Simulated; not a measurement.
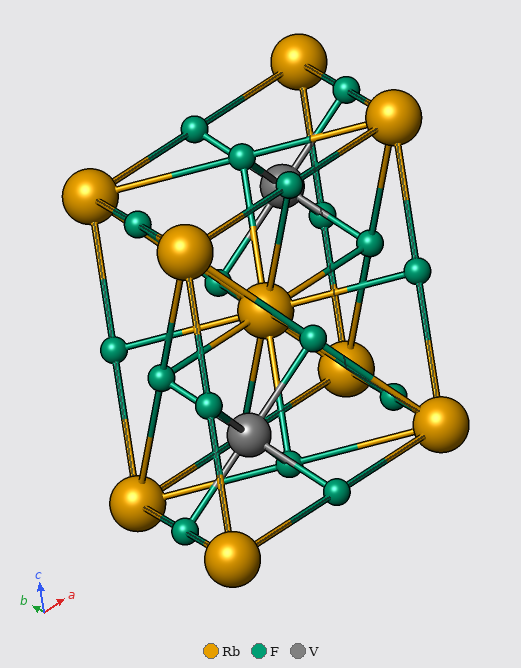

Crystal structure, ball-and-stick style, seen slightly off an axis. The box is the simulation cell; atoms on or close to its faces, edges and corners are drawn wherever they repeat.

```
CELL_PARAMETERS angstrom
4.14646 4.14646 0.00000
0.00000 4.14646 4.14646
4.14646 0.00000 4.14646
ATOMIC_POSITIONS crystal
Rb 0.00000 0.00000 0.00000
Rb 0.50000 0.50000 0.50000
F 0.00000 0.50000 0.50000
F 0.50000 0.00000 0.00000
F 0.00000 0.50000 0.00000
F 0.50000 0.00000 0.50000
F 0.00000 0.00000 0.50000
F 0.50000 0.50000 0.00000
V 0.25000 0.25000 0.25000
V 0.75000 0.75000 0.75000
```

Method: DFT, PAW plane waves, r2SCAN; plane-wave cutoff 500 eV, Brillouin-zone sampling on a 5×5×5 mesh, Fermi-Dirac smearing of 0.1 eV, collinear spins.

Question: Predict the magnetic state of this cell.

Answer: In the lowest state found: antiferromagnetic (within this cell). Site moments: 1 V +2.2 μB and 1 V −2.2 μB. The net spin moment of the whole cell is 0.0 μB.

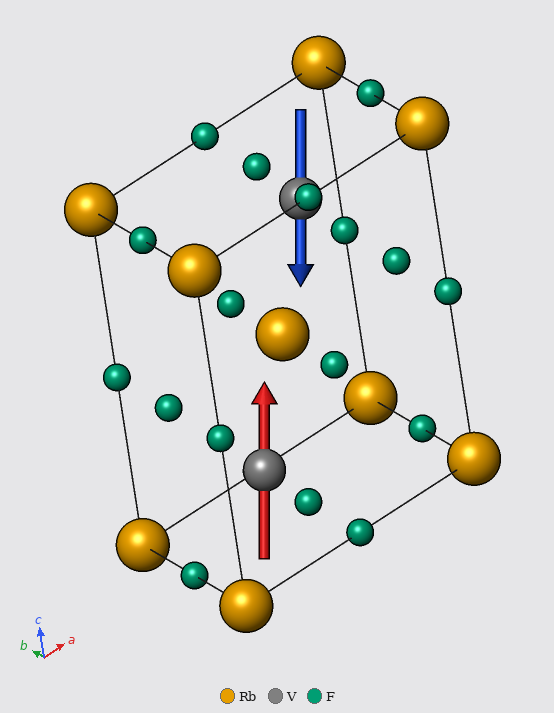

Arrows are the site magnetic moments above 0.25 μB (those induced on non-metal atoms are left out); longer means larger, and red and blue are up and down (without spin-orbit coupling the axis itself is arbitrary).

The model is a structure as deposited in the Crystallography Open Database, scaled to 97.5 % of the listed volume; its atoms and cell weren't optimised. It went into a calculation with the program.

Time and hardware: the run behind this (10 atoms in its input) needed 67 s of wall time on 2 threads (processor not recorded). The program was a development build.
